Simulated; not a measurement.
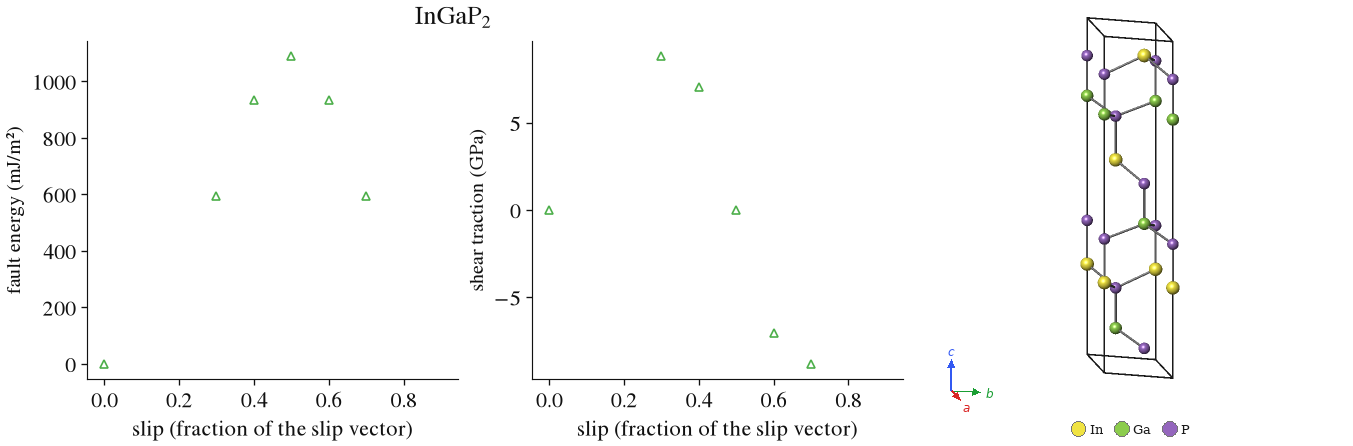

The figure shows the fault energy and shear traction against slip for InGaP₂, space group R3m (No. 160). The cell is drawn beside the plot.

Structure:
```yaml
crystal:
  lattice:
    - [-2.02737, -3.51151, 0.00000]
    - [2.02737, -3.51151, 0.00000]
    - [0.00000, 0.00000, 19.90303]
  atoms:
    - { symbol: In, position: [0.00000, 0.00000, 0.26850] }
    - { symbol: In, position: [0.33333, 0.33333, 0.60183] }
    - { symbol: In, position: [0.66667, 0.66667, 0.93516] }
    - { symbol: Ga, position: [0.00000, 0.00000, 0.76847] }
    - { symbol: Ga, position: [0.33333, 0.33333, 0.10180] }
    - { symbol: Ga, position: [0.66667, 0.66667, 0.43514] }
    - { symbol: P, position: [0.00000, 0.00000, 0.88782] }
    - { symbol: P, position: [0.33333, 0.33333, 0.22116] }
    - { symbol: P, position: [0.66667, 0.66667, 0.55449] }
    - { symbol: P, position: [0.00000, 0.00000, 0.39821] }
    - { symbol: P, position: [0.33333, 0.33333, 0.73154] }
    - { symbol: P, position: [0.66667, 0.66667, 0.06487] }
```

How it was computed, with an electronic-structure code: rigid slide of a crystal across a plane by tilting cell vector c, one fault a cell, unrelaxed, by plane-wave density functional theory with PAW datasets, free energies less that of the undisturbed cell; scalar-relativistic. Level: LDA, no spin polarisation.

wave cutoff 420 eV; k mesh 9×9×2; occupations Gaussian; smearing width 0.03 eV; k shift (0, 0, 0) (mesh steps); start as given; height of the cut 0 (fraction of cell vector c); slip vector (1, 0) (multiples of cell vectors a and b).

The points at slip 0.6, 0.7, 0.8 and 0.9 follow from computed ones by symmetry.

The points at slip 0.1, 0.2, 0.8 and 0.9 are left out of the plot. What values does the calculation give there?

```json
{"slip (fraction of the slip vector)": "0.1", "fault energy (mJ/m²)": "66.2", "shear traction (GPa)": "3.31"}
{"slip (fraction of the slip vector)": "0.2", "fault energy (mJ/m²)": "270.4", "shear traction (GPa)": "6.72"}
{"slip (fraction of the slip vector)": "0.8", "fault energy (mJ/m²)": "270.4", "shear traction (GPa)": "-6.72"}
{"slip (fraction of the slip vector)": "0.9", "fault energy (mJ/m²)": "66.2", "shear traction (GPa)": "-3.31"}
```

Keep in mind: odd k mesh can miss points on the zone edge; reference crystal is not relaxed.

Run times: 6 of the runs behind this (LDA single point; inputs of 12 atoms) needed 31 s to 2 min of wall time each (median 84 s), on 2 threads of Arm Neoverse V1. Launch command: `dft run input.yaml --threads 2 --pin off --max-ram 5120MiB --backend cpu --events-out ev --progress --plain --runs-dir out`. The hosts were shared, and the program was a development build.
